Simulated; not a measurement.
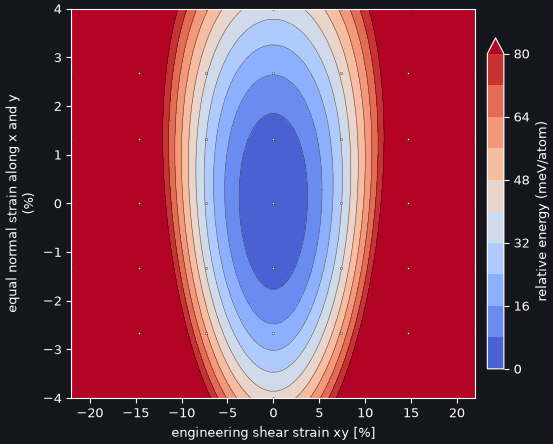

GaP (F-43m, No. 216; 2 atoms in the cell). The energy is mapped over two homogeneous strains. Coordinates scanned: (1) engineering shear strain xy; (2) equal normal strain along x and y. Nothing is relaxed (fractional coordinates fixed). Grid: 7 × 7 points; 28 points were computed and 21 follow by symmetry. Points are written as (first, second). Energies: meV/atom, counted from the lowest grid point. The band gap closes in part of the range. The calculation used DFT PBEsol, scalar-relativistic, plane waves, PAW. Settings: cutoff 420 eV, k-mesh 10×10×10, gaussian smearing 0.05 eV, no spin polarisation.

Drawn: filled contours, dots at the grid points, one colour for all values above the top of the scale. Between grid points the surface is interpolated.

Question: Where is the minimum, and how stiff is the crystal against these two strains (in GPa)?

Answer: The interpolated minimum is at 0.0 % and 0.0 %. Divided by the cell volume of 40.2 Å³, the second derivatives of the energy there are about 91 GPa along the first strain and 390 GPa along the second, with a cross term of about 0 GPa (clamped ions). Round the minimum the two coordinates are nearly uncoupled.

PAW datasets: the set soft_1.

Time and hardware: the run behind this (2 atoms in its input) took 7.8 min of wall time on one thread of Arm Neoverse N1. Launch command: `dft run input.yaml --threads 1 --pin off --max-ram 2048MiB --backend cpu --events-out ev --progress --plain --runs-dir out`. The host was shared, so the time is rough. The program was a development build.
